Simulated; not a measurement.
System: BaAg$_{2}$GeS$_{4}$, space group I-42m (No. 121), 8 atoms in the cell.

```xyz
8
Lattice="-3.3898 3.3898 3.9800 3.3898 -3.3898 3.9800 3.3898 3.3898 -3.9800" Properties=species:S:1:pos:R:3 pbc="T T T"
Ge    0.0000    0.0000    3.9800
Ag    0.0000    3.3898    1.9900
Ag    3.3898    0.0000    1.9900
S     1.2766    1.2766    2.7383
S     1.2766   -1.2766    5.2218
S     2.1132    2.1132   -1.2418
S    -1.2766    1.2766    5.2218
Ba    0.0000    0.0000    0.0000
```

Computed with an electronic-structure code: DFT with PBEsol, PAW plane waves, no spin polarisation, 5×5×6 k mesh, 420 eV cutoff, Fermi-Dirac smearing of 0.012 eV.

What will the band structure look like? The path is Γ–X–P–N–Γ–M–S.

A semiconductor. The gap along this path is 0.52 eV and indirect, from the valence-band top at M to the conduction-band bottom at Γ; the smallest direct gap is 1.10 eV, at M. The top valence level at M is a single band, not degenerate (spin aside). The top valence band spans 1.4 eV and the lowest conduction band 1.5 eV. The direct gaps are 1.35 eV at S, 1.62 eV at Γ and 3.23 eV at P.

The atoms aren't at rest in this cell (largest force 0.6 eV/Å), so the relaxed material can differ.

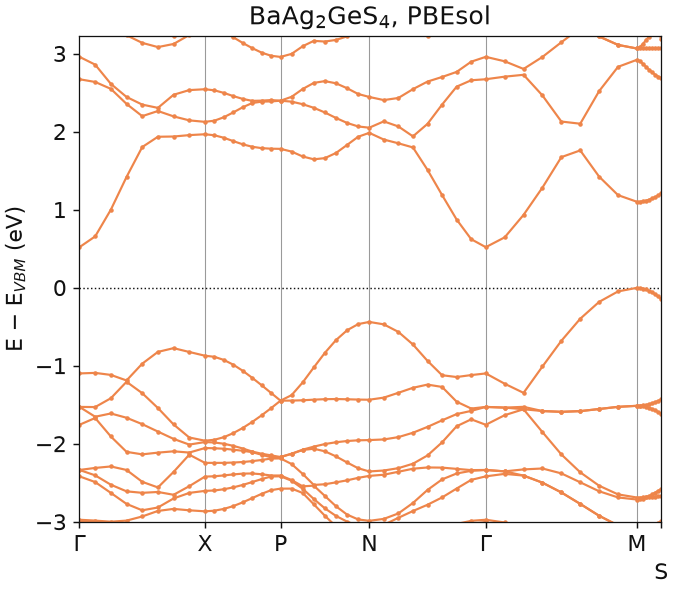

Band structure. Energies are counted from the top of the valence band. The path runs straight from each named point to the next.

The run behind this (8 atoms in its input) needed 2.4 min of wall time on one thread (processor not recorded). The program was a development build.
